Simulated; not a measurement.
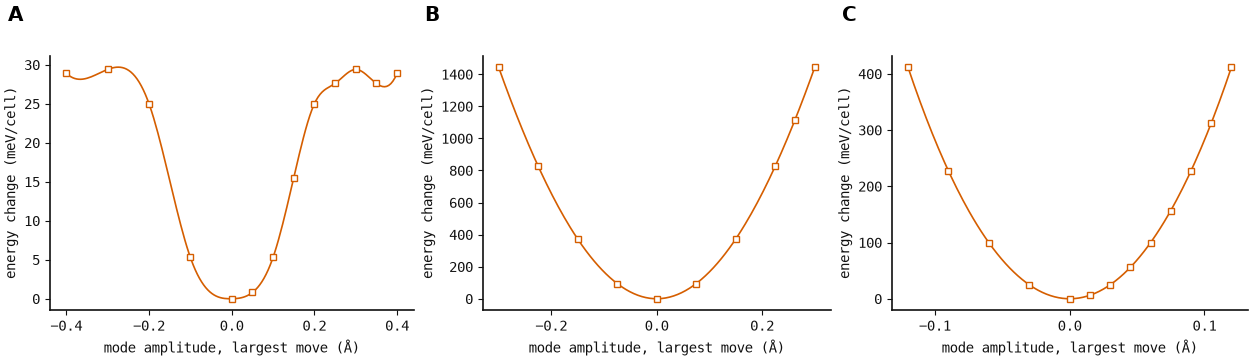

Each panel shows the energy change against mode amplitude for one of these solids: Ir, Fm-3m (No. 225), 14.1 Å³/atom; Mo, P6/mmm (No. 191), 16.2 Å³/atom; SiNi, Pnma (No. 62), 11.8 Å³/atom.

Method: a normal mode of the cell frozen into a crystal at growing amplitude, by plane-wave density functional theory with PAW datasets, free energies less that of the undisturbed cell, pressure positive in compression; scalar-relativistic. Level: PBEsol, no spin polarisation.

### Which panel belongs to which solid?

A is Mo (energy change from 0.0 meV/cell to 29.4 meV/cell); B is SiNi (energy change from 0.0 meV/cell to 1444.6 meV/cell); C is Ir (energy change from 0.0 meV/cell to 411.9 meV/cell).

For Ir, limits of the calculation: reference crystal is not relaxed.

For SiNi, limits of the calculation: no spin polarisation, a magnetic state may lie lower.

Time and hardware: 24 of the runs behind this (PBEsol single point; inputs of 2 to 8 atoms) took 11 to 64 s of wall time each (median 20 s), on 2 threads of various Intel Xeon processors. The hosts were shared, and the program was a development build.
